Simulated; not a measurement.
# ZrPbO3 (Pm-3m): notebook

One crystal, ZrPbO3, is run at these levels: r2SCAN, r2SCAN+D3(BJ), r2SCAN+D3(BJ)-ATM; tasks: relaxation of cell and atoms.

Program: an electronic-structure code. These are calculated values, not measurements. Logs are shortened: lines on timing, memory, paths and dates and some standing lists are left out, and cuts for length are marked.

## 1. The structure

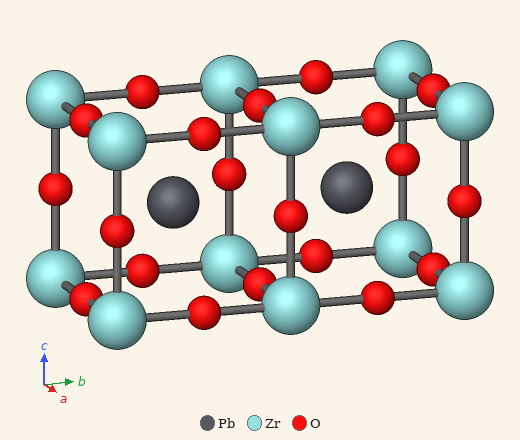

The structure, seen slightly off an axis (lead dark grey, zirconium light teal, oxygen red).

The cell is a database's computed one.

## 2. Relaxation of cell and atoms, r2SCAN

input.yaml

```yaml
crystal:
  lattice:
    - [4.208933, 0.0, 0.0]
    - [0.0, 4.208933, 0.0]
    - [0.0, 0.0, 4.208933]
  atoms:
    - { symbol: Pb, position: [0.5, 0.5, 0.5] }
    - { symbol: Zr, position: [0.0, 0.0, 0.0] }
    - { symbol: O, position: [0.0, 0.5, 0.0] }
    - { symbol: O, position: [0.0, 0.0, 0.5] }
    - { symbol: O, position: [0.5, 0.0, 0.0] }
hamiltonian:
  xc: r2scan
  pseudopotentials: { kind: paw }
kpoints:
  mp_grid: { grid: [6, 6, 6] }
scf:
  occupations: { method: fermi_dirac, width: 0.05 }
output:
  forces: true
  stress: true
  eigenvalues: true
relax:
  f_tol: 0.01
  max_steps: 40
  cell: { stress_tol: 0.05 }
```

Potentials or basis: built-in PAW.

The run is started by

```console
$ dft run input.yaml --threads 2 --pin off --max-ram 5632MiB --backend cpu --events-out ev --progress --plain --runs-dir out
```

The program printed:

```text
Warning: RAYON_NUM_THREADS=2 ignored (pool sized by the plan → 2); use --threads N
Engine: dft, aarch64-unknown-linux-gnu
Pseudopotentials: kind: paw
Pseudopotential: Pb, paw, valence charge 14, recommended cutoff 500 eV (meta_gga), Pb.paw
Pseudopotential: Zr, paw, valence charge 12, recommended cutoff 500 eV (meta_gga), Zr.paw
Pseudopotential: O, paw, valence charge 6, recommended cutoff 500 eV (meta_gga), O.paw
Functional definition: r2SCAN
  parameter k0 = 0.174
  parameter k1 = 0.065
  parameter a1 = 4.9479
  exchange = r2scan_x(k0 = k0, k1 = k1, a1 = a1)
  correlation = r2scan_c
Crystal: 5 atoms, lattice volume = 74.562 Å³
Basis set: ecut = 500 eV, 1863 PW (Γ), exchange–correlation on 128×128×128 points (64 copies of the dense FFT grid, shifted against one another)
Bands: 27, of which v1, the nominal top of the filled ones, is band 22 counted from 1 (21 counted from 0)
Symmetry: 48 space group operations
Space group: Pm-3m (ITA 221), of the structure as read, at distance tolerance 4.2e-5 Å
k-points: 20 of 216
Non-local potential: Pb, projectors of the file, l = 0: 2, l = 1: 2, l = 2: 2, l = 3: 2
Non-local potential: Zr, projectors of the file, l = 0: 3, l = 1: 2, l = 2: 2, l = 3: 2
Non-local potential: O, projectors of the file, l = 0: 2, l = 1: 2, l = 2: 1
PAW form: soft (Blöchl's): semilocal exchange-correlation on the pseudo side does not see the compensation charge
PAW frozen core: Pb, regenerated for the run's functional (the file was generated under x = pbe(κ = 0.804, μ = 0.2195149727645171), c = pbe(β = 0.06672455060314922))
PAW frozen core: Zr, regenerated for the run's functional (the file was generated under x = pbe(κ = 0.804, μ = 0.2195149727645171), c = pbe(β = 0.06672455060314922))
PAW frozen core: O, regenerated for the run's functional (the file was generated under x = pbe(κ = 0.804, μ = 0.2195149727645171), c = pbe(β = 0.06672455060314922))
PAW one-centre angular grid: Pb, 590 points (default); XC on 160 Gauss nodes
PAW one-centre angular grid: Zr, 590 points (default); XC on 160 Gauss nodes
PAW one-centre angular grid: O, 302 points (default); XC on 160 Gauss nodes
Initial density: superposition of atomic densities (neutral atoms: chi_scale 0, normalization atom), corrected by the library's trained network
Initial wavefunctions: pseudopotential atomic-orbital guess
Functional: x = r2scan, c = r2scan; τ floored in thin density (d = 2e-4 eV/Å³)
SCF iter   1: F=—  HF=-17827.015868 eV  |F-HF|=—  |Δ(HF+E_count)|=         —  Δρ=1.21e-2  dr2=1.32e-1  dr2_τ=2.07e-1  ethr=1.77e-3  ⟨swp⟩=6.3  Hψ=2353  notcnv=0
preconditioner: auto → Resta (q_TF=auto, 2.499 Å⁻¹)  ε∞=3.8  [insulator: Δε(μ)=2.932 eV  Ē_g=16.561 eV  σ=0.050 eV  W_gap=1.00  n_scr=18 (ndim 8)  ℏωp=27.9 eV  f_vac=0.000  D(μ)=0.00/eV (n_scr^D=0)  ε∞_Penn≈3.8]
SCF iter   2: F=—  HF=-17827.057533 eV  |F-HF|=—  |Δ(HF+E_count)|=   4.17e-2  Δρ=5.86e-3  dr2=1.04e-2  dr2_τ=5.11e-3  ethr=3.00e-4  ⟨swp⟩=2.6  Hψ=1119  notcnv=0  defer=20
SCF iter   3: F=—  HF=-17827.056816 eV  |F-HF|=—  |Δ(HF+E_count)|=   7.17e-4  Δρ=2.46e-3  dr2=3.10e-3  dr2_τ=2.46e-4  ethr=2.37e-5  ⟨swp⟩=2.8  Hψ=956  notcnv=0  defer=20
SCF iter   4: F=—  HF=-17827.056431 eV  |F-HF|=—  |Δ(HF+E_count)|=   3.85e-4  Δρ=4.61e-4  dr2=1.00e-4  dr2_τ=1.36e-5  ethr=7.06e-6  ⟨swp⟩=2.6  Hψ=923  notcnv=0  defer=20
SCF iter   5: F=—  HF=-17827.056458 eV  |F-HF|=—  |Δ(HF+E_count)|=   2.68e-5  Δρ=9.50e-5  dr2=6.86e-6  dr2_τ=6.71e-7  ethr=2.27e-7  ⟨swp⟩=2.5  Hψ=987  notcnv=0  defer=20
SCF iter   6: F=—  HF=-17827.056460 eV  |F-HF|=—  |Δ(HF+E_count)|=   1.71e-6  Δρ=2.30e-5  dr2=3.87e-7  dr2_τ=4.92e-8  ethr=1.56e-8  ⟨swp⟩=2.0  Hψ=856  notcnv=0  defer=20
SCF iter   7: F=-17827.056460 eV  HF=-17827.056460 eV  |F-HF|=3.00e-8  |Δ(HF+E_count)|=   1.96e-8  Δρ=8.20e-6  dr2=5.28e-8  dr2_τ=2.02e-9  ethr=2.27e-10  ⟨swp⟩=9.2  Hψ=2236  notcnv=0
SCF 1 converged in 7 iterations: F = -17827.056460 eV  dr2 = 5.28e-8
relax step   1: F+E_penalty+E_count = -17827.05645966 eV  Δ(F+E_penalty+E_count) = +0.000e0 eV  max|allowed force component| = 1.132e-29 eV/Å  Δτ_max = 0.0000 Å  P = -5.589 GPa  Ω = 74.562 Å³  (7 SCF iters, dr2 threshold 1.00e-7 eV, accepted)
[... 6 lines left out ...]
relax step   4: F+E_penalty+E_count = -17827.10433930 eV  Δ(F+E_penalty+E_count) = -8.254e-5 eV  max|allowed force component| = 4.656e-29 eV/Å  Δτ_max = 0.0000 Å  P = -0.007 GPa  Ω = 71.968 Å³  energy of the carried Pulay correction = +1.148e-3 eV  (3 SCF iters, dr2 threshold 8.92e-8 eV, accepted)
[... 10 lines left out ...]
relax step   5: F+E_penalty+E_count = -17827.10324734 eV  Δ(F+E_penalty+E_count) = +1.092e-3 eV  max|allowed force component| = 2.952e-29 eV/Å  Δτ_max = 0.0000 Å  P = +0.001 GPa  Ω = 71.968 Å³  stress off target by 7.14e-4 GPa  SCF on the basis re-selected at this cell (its energy is not comparable with the rows above)  (6 SCF iters)
basis re-selected at this cell: Δ(F+E_penalty+E_count) = +1.092e-3 eV, ΔP = +0.007 GPa vs the last step (what re-selecting the basis moved, of the pressure what is left beyond the Pulay correction that the steps carried, after the strain that the cell walked since its last selection, with what the two solves' SCF thresholds leave and, on support functions, any second-order correction that the steps lacked; it is no measure of the basis error at this ecutwfc). This SCF's stress stands 7.14e-4 GPa from its target on what of the cell is left free (relax.cell.stress_tol is 5.00e-2 GPa) and its largest allowed force component is 2.95e-29 eV/Å (relax.f_tol is 1.00e-2 eV/Å): within both
SCF converged after 6 iterations
Free energy (F): -17827.103247 eV
Harris-Foulkes:  -17827.103247 eV  (|F-HF|=7.28e-12)
Internal energy: -17827.103247 eV  (E = F + TS)
E sigma→0 (E₀):  -17827.103247 eV
Fermi energy:    10.747780 eV
--- Per-component energies (eV) ---
  E_band       = -157.024252
  E_kinetic    = 1149.302725
  E_local      = -2513.450360  (includes V_loc(G=0)·N_el)
  E_nonlocal   = 567.438733
  E_hartree    = 899.326132
  E_xc         = -587.976279
  E_vxc        = -677.878443  (∫ρ·V_xc dr)
  E_paw        = -13878.170095  (= ΣΔE_a)
  E_vpaw       = -524.526419  (= ΣTr[D̂ρ^β])
  E_aug_tail   = 0.002862  (compensation charges beyond the density's cutoff)
  E_vtau       = 43.434371  (kinetic-family band-sum trace: ∫τ·v_τ [+ j·A + Jᵃ·Aᵃ] dr)
  E_ewald      = -3464.281902
  E_core_change = 0.704938  (= ΣΔE_core)
  E_smearing   = -0.000000  (= −TS)
  E_closure    = 0.000000  (closes the sum)
  Σ components = -17827.103247   (vs F -17827.103247, Δ=0.00e0)
--- Forces (eV/Å), atoms counted from 1 ---
  atom   1  Pb     0.00000000     0.00000000    -0.00000000
  atom   2  Zr     0.00000000     0.00000000     0.00000000
  atom   3  O      0.00000000     0.00000000     0.00000000
  atom   4  O     -0.00000000     0.00000000    -0.00000000
  atom   5  O      0.00000000    -0.00000000     0.00000000
  max |Σ_I F_I| component: 4.17e-29 eV/Å
--- Stress (GPa, compression-positive) ---
        0.000714      -0.000000      -0.000000
       -0.000000       0.000714      -0.000000
       -0.000000      -0.000000       0.000714
  P = ⅓ Tr σ = 0.0007 GPa (0.007 kbar)
--- Band table (eV; the first three rows and the last of 20) ---
  k-point 0: bands = ["-39.1496", "-16.6086", "-16.6086", "-16.6086", "-8.4540", "-8.0435", "-8.0435", "-7.0391", "-7.0391", "-7.0391", "-6.9497", "-6.9497", "3.0805", "6.7694", "6.7694", "6.7694", "8.2466", "8.2466", "8.2466", "8.8308", "8.8308", "8.8308", "13.5278", "13.5278", "13.5278", "16.2284", "16.2284"]
[... 3 lines left out ...]
--- Relaxed structure (4 steps of the walk, 4 accepted, 1 SCFs on fresh bases) ---
  F+E_penalty+E_count = -17827.10324734 eV   max|allowed force component| = 2.952e-29 eV/Å   (the final SCF, on the basis selected at the relaxed cell)
  cell:  # Å, volume = 71.9680 Å³
    - [4.15955033230808, 1.2638915260041233e-34, -1.2839532962581576e-34]
    - [1.2638915260041233e-34, 4.15955033230808, -1.2839532962581572e-34]
    - [-5.135813185032629e-34, -1.2839532962581572e-34, 4.15955033230808]
  atoms:
    - { symbol: Pb, position: [0.5, 0.5, 0.5] }
    - { symbol: Zr, position: [-1.1439537912323014e-36, 2.097248616607454e-36, -1.4299422386186597e-36] }
    - { symbol: O, position: [-4.957133094038294e-36, 0.5, -4.766474128530033e-37] }
    - { symbol: O, position: [-8.770312397017683e-36, 2.5738960294521346e-36, 0.5] }
    - { symbol: O, position: [0.5, 2.5738960293862376e-36, -4.766474128599364e-37] }
```

It took 16 s on 2 threads of Arm Neoverse V1, shared host; peak memory 0.52 GiB.

Results:

```yaml
Free_energy: -17827.1032 eV
Relaxed_volume: 14.39 Å³/atom
Relaxed_cell: a = 4.160 Å, b = 4.160 Å, c = 4.160 Å, α = 90.00°, β = 90.00°, γ = 90.00°
Space_group_after_relaxing_to_0.05_Å: Pm-3m (No. 221)
Energy_gained_by_relaxing: 9.4 meV/atom
Ionic_steps: 5
Pressure_after_relaxing: 0.0 GPa
Band_gap_on_the_k_mesh: 2.85 eV, indirect (least direct gap 2.88 eV)
```

Step by step:
```csv
step,energy change (eV),largest force (eV/Å),volume (Å³)
1,0.0000,0.0000,74.56
2,-0.0350,0.0000,70.64
3,-0.0478,0.0000,72.05
4,-0.0479,0.0000,71.97
5,-0.0468,0.0000,71.97
```

Final structure:
```
CELL_PARAMETERS angstrom
4.15955 0.00000 0.00000
0.00000 4.15955 0.00000
0.00000 0.00000 4.15955
ATOMIC_POSITIONS crystal
Pb 0.50000 0.50000 0.50000
Zr 0.00000 0.00000 0.00000
O 0.00000 0.50000 0.00000
O 0.00000 0.00000 0.50000
O 0.50000 0.00000 0.00000
```

Levels at points of the mesh, in eV from the valence-band top:
```
              k point  band 19  band 20  band 21  band 22  band 23  band 24  band 25  band 26
   (0.00, 0.00, 0.00)    -1.03    -0.45    -0.45    -0.45     4.25     4.25     4.25     6.95
  (0.00, 0.00, -0.50)    -1.26    -0.49    -0.49    -0.03     2.85     4.29     5.58     5.58
 (0.00, -0.50, -0.50)    -2.04    -1.58    -0.83     0.00     4.83     4.90     4.90     6.42
(-0.50, -0.50, -0.50)    -3.52    -0.02    -0.02    -0.02     6.15     6.15     6.15     7.75
```

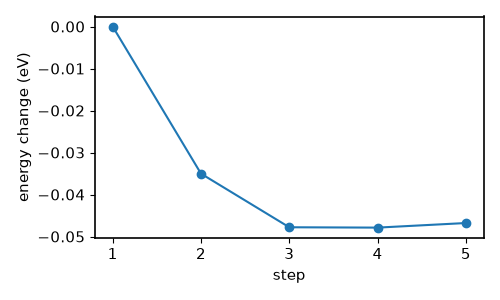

Energy along the run.

Caveat: the plane-wave basis is chosen anew once the cell has moved, so the energies of steps on either side of that aren't comparable; spin-orbit coupling is left out, which as a rule narrows the gap of such compounds by several tenths of an eV; the PAW data sets come from PBE, with cores solved anew for the run's functional, which leaves a small shift of forces and pressure. A k mesh can miss the band edges.

## 3. Relaxation of cell and atoms, r2SCAN+D3(BJ)

Edit input.yaml of step 2 so:

```diff
@@ -14,2 +14,3 @@
   pseudopotentials: { kind: paw }
+  dispersion: d3bj
 kpoints:
```

Potentials or basis: built-in PAW.

The run is started by

```console
$ dft run input.yaml --threads 2 --pin off --max-ram 5632MiB --backend cpu --events-out ev --progress --plain --runs-dir out
```

It took 17 s on 2 threads of Arm Neoverse V1, shared host; peak memory 0.52 GiB.

Results (log left out):

| Quantity | Value |
| --- | --- |
| Free energy | -17827.6990 eV |
| Relaxed volume | 14.28 Å³/atom |
| Relaxed cell | a = 4.148 Å, b = 4.148 Å, c = 4.148 Å, α = 90.00°, β = 90.00°, γ = 90.00° |
| Space group after relaxing (to 0.05 Å) | Pm-3m (No. 221) |
| Energy gained by relaxing | 14.1 meV/atom |
| Ionic steps | 5 |
| Pressure after relaxing | 0.0 GPa |
| Band gap on the k mesh | 2.88 eV, indirect (least direct gap 2.89 eV) |

The path:
```csv
step,energy change (eV),largest force (eV/Å),volume (Å³)
1,0.0000,0.0000,74.56
2,-0.0518,0.0000,69.76
3,-0.0719,0.0000,71.51
4,-0.0720,0.0000,71.39
5,-0.0706,0.0000,71.39
```

Final structure:
```cif
data_structure
_symmetry_space_group_name_H-M 'P 1'
_symmetry_Int_Tables_number 1
_cell_length_a 4.1485
_cell_length_b 4.1485
_cell_length_c 4.1485
_cell_angle_alpha 90.000
_cell_angle_beta 90.000
_cell_angle_gamma 90.000
_cell_volume 71.39
loop_
_atom_site_label
_atom_site_type_symbol
_atom_site_fract_x
_atom_site_fract_y
_atom_site_fract_z
_atom_site_occupancy
Pb1 Pb 0.50000 0.50000 0.50000 1
Zr1 Zr 0.00000 0.00000 0.00000 1
O1 O 0.00000 0.50000 0.00000 1
O2 O 0.00000 0.00000 0.50000 1
O3 O 0.50000 0.00000 0.00000 1
```

Levels at points of the mesh, in eV from the valence-band top:
```csv
k point,band 20,band 21,band 22,band 23,band 24,band 25
"(0.00, 0.00, 0.00)",-0.44,-0.44,-0.44,4.28,4.28,4.28
"(0.00, 0.00, -0.50)",-0.48,-0.48,-0.01,2.88,4.32,5.62
"(0.00, -0.50, -0.50)",-1.56,-0.81,0.00,4.87,4.94,4.94
"(-0.50, -0.50, -0.50)",-0.03,-0.03,-0.03,6.20,6.20,6.20
```

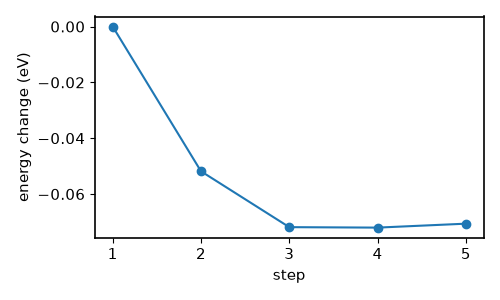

Energy along the run.

Caveat: the plane-wave basis is chosen anew once the cell has moved, so the energies of steps on either side of that aren't comparable; spin-orbit coupling is left out, which as a rule narrows the gap of such compounds by several tenths of an eV; the PAW data sets come from PBE, with cores solved anew for the run's functional, which leaves a small shift of forces and pressure; the dispersion damping was fitted for another functional or another form of the correction.

## 4. Relaxation of cell and atoms, r2SCAN+D3(BJ)-ATM

Edit input.yaml of step 3 so:

```diff
@@ -14,3 +14,3 @@
   pseudopotentials: { kind: paw }
-  dispersion: d3bj
+  dispersion: d3bjatm
 kpoints:
```

The run is started by

```console
$ dft run input.yaml --threads 2 --pin off --max-ram 5632MiB --backend cpu --events-out ev --progress --plain --runs-dir out
```

It took 18 s on 2 threads of Arm Neoverse V1, shared host; peak memory 0.52 GiB.

It converged, with:

| Quantity | Value |
| --- | --- |
| Free energy | -17827.6144 eV |
| Relaxed volume | 14.31 Å³/atom |
| Relaxed cell | a = 4.151 Å, b = 4.151 Å, c = 4.151 Å, α = 90.00°, β = 90.00°, γ = 90.00° |
| Space group after relaxing (to 0.05 Å) | Pm-3m (No. 221) |
| Energy gained by relaxing | 12.8 meV/atom |
| Ionic steps | 5 |
| Pressure after relaxing | 0.0 GPa |
| Band gap on the k mesh | 2.87 eV, indirect (least direct gap 2.89 eV) |

Step by step:
```
step  energy change (eV)  largest force (eV/Å)  volume (Å³)
   1              0.0000                0.0000        74.56
   2             -0.0469                0.0000        69.98
   3             -0.0652                0.0000        71.65
   4             -0.0653                0.0000        71.55
   5             -0.0640                0.0000        71.55
```

Final structure:
```xyz
5
Lattice="4.1514 0.0000 0.0000 0.0000 4.1514 0.0000 0.0000 0.0000 4.1514" Properties=species:S:1:pos:R:3 pbc="T T T"
Pb    2.0757    2.0757    2.0757
Zr    0.0000    0.0000    0.0000
O     0.0000    2.0757    0.0000
O     0.0000    0.0000    2.0757
O     2.0757    0.0000    0.0000
```

Levels at points of the mesh, in eV from the valence-band top:
| k point | band 20 | band 21 | band 22 | band 23 | band 24 | band 25 |
| --- | --- | --- | --- | --- | --- | --- |
| (0.00, 0.00, 0.00) | -0.44 | -0.44 | -0.44 | 4.27 | 4.27 | 4.27 |
| (0.00, 0.00, -0.50) | -0.48 | -0.48 | -0.02 | 2.87 | 4.31 | 5.61 |
| (0.00, -0.50, -0.50) | -1.57 | -0.82 | 0.00 | 4.86 | 4.93 | 4.93 |
| (-0.50, -0.50, -0.50) | -0.03 | -0.03 | -0.03 | 6.19 | 6.19 | 6.19 |

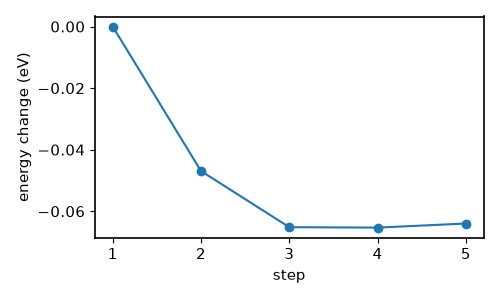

Energy along the run.

Caveat: the plane-wave basis is chosen anew once the cell has moved, so the energies of steps on either side of that aren't comparable; spin-orbit coupling is left out, which as a rule narrows the gap of such compounds by several tenths of an eV; the PAW data sets come from PBE, with cores solved anew for the run's functional, which leaves a small shift of forces and pressure. A k mesh can miss the band edges.

## 5. The runs side by side

| level | gap on the mesh (eV) | pressure (GPa) | relaxed volume (Å³/atom) |
| --- | --- | --- | --- |
| r2SCAN | 2.85 | 0.0 | 14.39 |
| r2SCAN+D3(BJ) | 2.88 | 0.0 | 14.28 |
| r2SCAN+D3(BJ)-ATM | 2.87 | 0.0 | 14.31 |

Alike in all rows: task relaxation of cell and atoms; potentials or basis built-in PAW; no spin polarisation; cell relaxed; k mesh 6 × 6 × 6; cutoff (eV) 500; smearing fermi-dirac 0.05 eV.

Caveats: the plane-wave basis is chosen anew once the cell has moved, so the energies of steps on either side of that aren't comparable; spin-orbit coupling is left out, which as a rule narrows the gap of such compounds by several tenths of an eV; the PAW data sets come from PBE, with cores solved anew for the run's functional, which leaves a small shift of forces and pressure; the dispersion damping was fitted for another functional or another form of the correction (some runs).

Total energies depend on the potentials used, so only differences within one code and one set of settings carry meaning.
